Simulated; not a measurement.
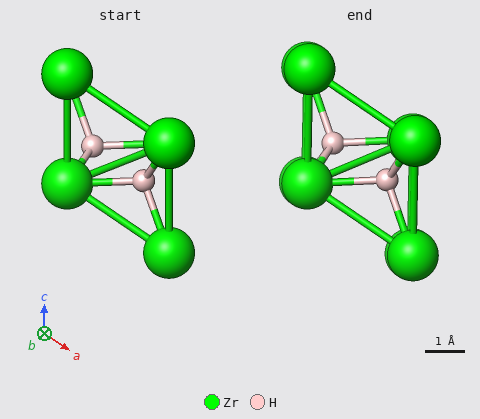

The structure of crystalline ZrH2 (a generated structure, set up in I4/mmm) (coarse preliminary run) before (left) and after (right) a relaxation, at one scale.

The picture is a ball-and-stick view of the cell of the calculation, seen along the b axis.

Case: Ti → Zr on all its sites, cell and atoms relaxed.

Level of theory: DFT PBE, scalar-relativistic, plane waves, PAW.

The input:
```yaml
crystal:
  lattice:
    - [-1.6660760714, 1.6660760714, 2.1864555116]
    - [1.6660760714, -1.6660760714, 2.1864555116]
    - [1.6660760714, 1.6660760714, -2.1864555116]
  atoms:
    - { symbol: Zr, position: [0.0, 0.0, 0.0] }
    - { symbol: H, position: [0.25, 0.75, 0.5] }
    - { symbol: H, position: [0.75, 0.25, 0.5] }
basis:
  ecutwfc: 420
kpoints:
  mp_grid: { grid: [8, 8, 8] }
hamiltonian:
  xc: pbe
scf:
  occupations: { method: gaussian, width: 0.1 }
output:
  forces: true
  stress: true
  eigenvalues: true
relax:
  adjacent_minimum: "off"
  f_tol: 0.05
  max_steps: 60
  cell: { stress_tol: 0.5 }
```

### Summarise the run.

No atom moves by more than 0.005 Å relative to the cell. The volume changes by +13.7 %, with a = b = c 3.214 → 3.338 Å (+3.9 %), α 117.6° → 116.2°, β 117.6° → 116.2°, γ 94.3° → 96.7°. Some distances before and after: Zr1–Zr1 3.332 → 3.529 Å, Zr1–Zr1 (another image) 3.214 → 3.338 Å, Zr1–H2 1.993 → 2.084 Å. Among the angles between lasting bonds that change: Zr1–H3–Zr1 113.5° → 115.7°. The space group stays I4/mmm (No. 139). After 2 accepted moves (3 points after the start) the energy has fallen by 0.229 eV per cell of the calculation. All forces vanish by symmetry, so only the cell relaxes. Pressure: 22.96 GPa at the start and −0.05 GPa at the end. At 1 point the geometry stayed and the basis and grid were re-selected for the new cell (energy shift of 4.7 meV per cell of the calculation at most each time).

The PBE cell relaxation behind this (3 atoms in its input) took 1.8 s of wall time on one thread (processor not recorded). The program was a development build.
